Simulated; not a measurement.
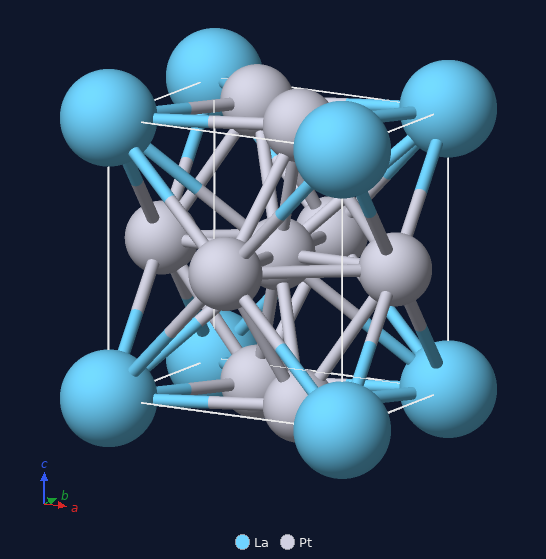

This ball-and-stick model is shown slightly off an axis. The wireframe shows the conventional unit cell.

Size of the cell: a = 5.39 Å, b = 5.39 Å, c = 4.39 Å, α = 90.00°, β = 90.00°, γ = 120.00°.

The bonds drawn are La–Pt up to 3.57 Å, Pt–Pt up to 3.01 Å (cut-off distances).

Work out the formula from the picture.

LaPt₅. The cell holds 1 La, 5 Pt, counting shared atoms by their share.

Give the space group.

P6/mmm (No. 191), with La on 1a, Pt on 2c and Pt on 3g.

Which textbook structure type do you recognise?

CaCu₅ type.

Describe the bonded network.

The bonds build a three-dimensional framework.

The cell started as a structure as deposited in the Crystallography Open Database. Earlier steps of the study may have refined or changed the cell and positions. It was run through an electronic-structure code as a DFT input.

At this level of theory the cell isn't at rest (compressed, at 6 GPa), so its distances can differ from those at equilibrium, the more so the softer the solid.

Time and hardware: the run behind this (6 atoms in its input) took 3.1 min (wall time) on 2 threads (processor not recorded). The program was a development build.
